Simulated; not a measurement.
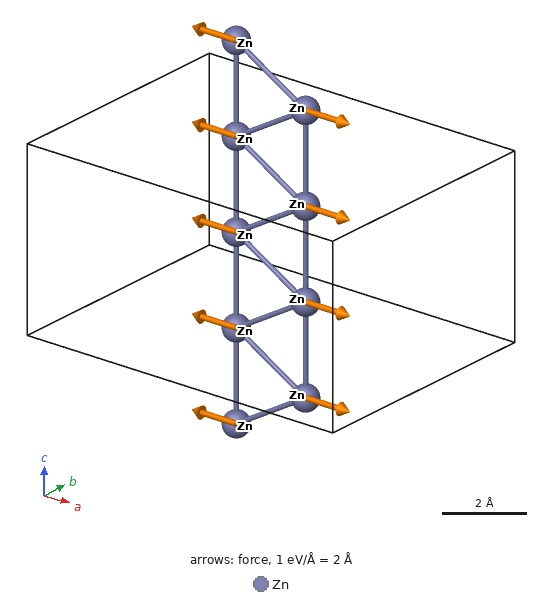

Starting geometry of a wire of composition Zn with the computed forces as orange arrows. Style: ball-and-stick. Shown: the 2 repeat of the cell, with the vacuum cut short, from a free direction.

Case: strip chain of atoms.

These are results of DFT PBE, scalar-relativistic, plane waves, PAW, not measurements. Settings: plane-wave cutoff 420 eV; k-point mesh 1 × 1 × 26; occupations gaussian; smearing width 0.05 eV; collinear spin; cell relaxed at fixed a, b, alpha, beta, gamma; force threshold 0.01 eV/Å; at most 45 steps.

Question: What follows when this structure is relaxed?

Answer: It isn't relaxed: the largest force vector, on Zn atoms, is 0.69 eV/Å. The atoms end up moving mostly along the starting forces (cosine between the two patterns 1.00). The largest moves relative to the structure's centre, 0.13 Å, are those of Zn atoms. Along the periodic axis the drawn cell goes c 5.024 → 5.009 Å (−0.3 %). Near-neighbour distances that change, for instance: Zn–Zn 2.475 → 2.705 Å, Zn–Zn 2.512 → 2.505 Å. Bond angles that change, for instance: Zn–Zn–Zn 61.0° → 55.2°, Zn–Zn–Zn 59.5° → 62.4°, Zn–Zn–Zn 120.5° → 117.6°. Over 4 accepted moves (5 points after the start) the energy falls by 83.8 meV per cell of the calculation. Largest force component: 0.69 eV/Å at the start, 0.0092 eV/Å at the end. At 1 point the geometry stayed and the basis and grid were re-selected for the new cell (energy shift of 0.1 meV per cell of the calculation at most each time). The program noted that the starting moments weren't kept.

Limits of the set-up: the k-point mesh may be coarse for a cell with partly filled bands.

Run time: a run of the PBE cell relaxation behind this (2 atoms in its input) needed 51 s (wall time) on 2 threads of AMD EPYC 7R43 (Zen 3). Command: `dft run input.yaml --threads 2 --pin off --max-ram 5120MiB --backend cpu --events-out ev --progress --plain --runs-dir out`. The host was shared, so the time is rough. The program was a development build.
